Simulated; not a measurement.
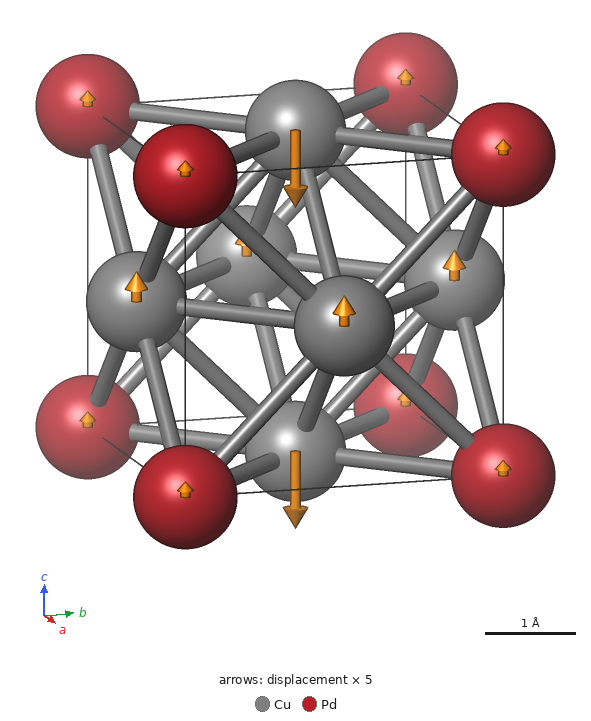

Solid Cu$_{3}$Pd (set up in P4/mmm) in its unrelaxed database cell. The orange arrows show how the atoms are displaced (without the part that the change of the cell carries along), magnified 5 times. Besides, the cell is strained by +3.5 % along c and −5.5 % across it (volume −7.6 %). The picture is a ball-and-stick view of the cell of the calculation, seen slightly off an axis.

The calculation used an electronic-structure code, DFT PBE, scalar-relativistic, plane waves, PAW. Set-up: plane-wave cutoff 420 eV; k-point mesh 12 × 12 × 12; occupations gaussian; smearing width 0.1 eV; no spin polarisation.

### Describe the displacements and the computed response.

Atoms are displaced by up to 0.18 Å (root mean square over those that move 0.10 Å) relative to the cell: Pd 0.04 Å along +c. No relaxation follows. Energy change: +137 meV per atom. The pressure goes from 4.6 to 23.9 GPa. The principal stresses (compression positive) are 18.9 GPa along c and 26.4 GPa across it. The largest force is 1.6 eV/Å, on a Cu atom. The forces mostly point back along the displacements (cosine −0.85). Among the bonded contacts that change: Cu–Cu 2.601 → 2.400 to 2.764 Å, Cu–Cu 2.614 → 2.471 Å, Cu–Pd 2.614 → 2.480 Å, Cu–Pd 2.601 → 2.552 to 2.601 Å. The space group (tolerance 0.01 Å) goes from P4/mmm (No. 123) to P4mm (No. 99).

Time and hardware: of two timed runs behind this (PBE single point; inputs of 4 atoms), the shorter took 23 s of wall time and the longer 42 s, on one thread (processor not recorded). The program was a development build.
